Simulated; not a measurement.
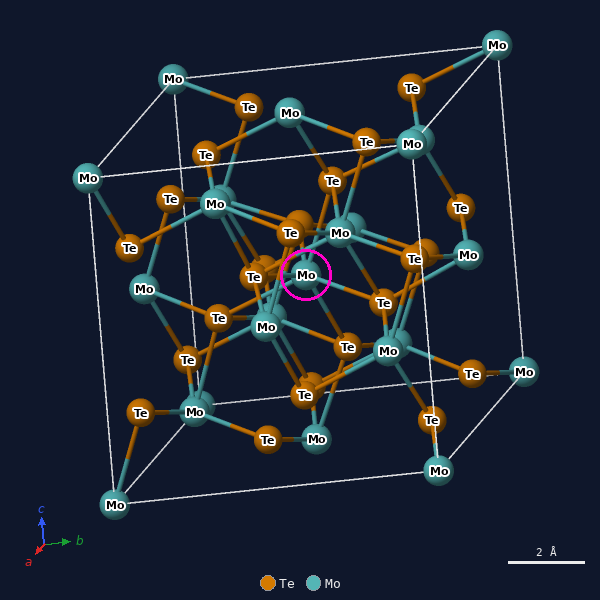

The crystal in a ball-and-stick representation, seen slightly off an axis. Atoms at the boundary of the supercell (the box) are drawn once for each face, edge or corner they touch. The host is Te$_{2}$Mo, in a cell of 36 sites, and the cell carries a charge of +1. A ring marks the defect's site.

**Name the defect and give its surroundings.**

An interstitial molybdenum atom. It is bonded to six Te in a trigonal prismatic arrangement at about 2.8 Å. Some metal-metal contacts may not be counted.

The numbers come from an electronic-structure code, DFT PBE+D3(BJ), scalar-relativistic, plane waves, PAW, using E_cut = 420 eV, the zone sampled with 2×2×2 points, Gaussian smearing of 0.01 eV, collinear spins.

**Does the cell have a net magnetic moment?**

Yes, a net moment of 1.0 μB per cell in this solution.

The atoms were relaxed in the host's cell with DFT PBE+D3(BJ), scalar-relativistic, plane waves, PAW.

Cost: the PBE+D3(BJ) relaxation behind this (37 atoms in its input) took 8.8 min of wall time on 4 threads of Intel Xeon 6975P-C (Granite Rapids), with a peak memory of 6.3 GiB. The machine was shared, so the time is rough. The program was a development build.
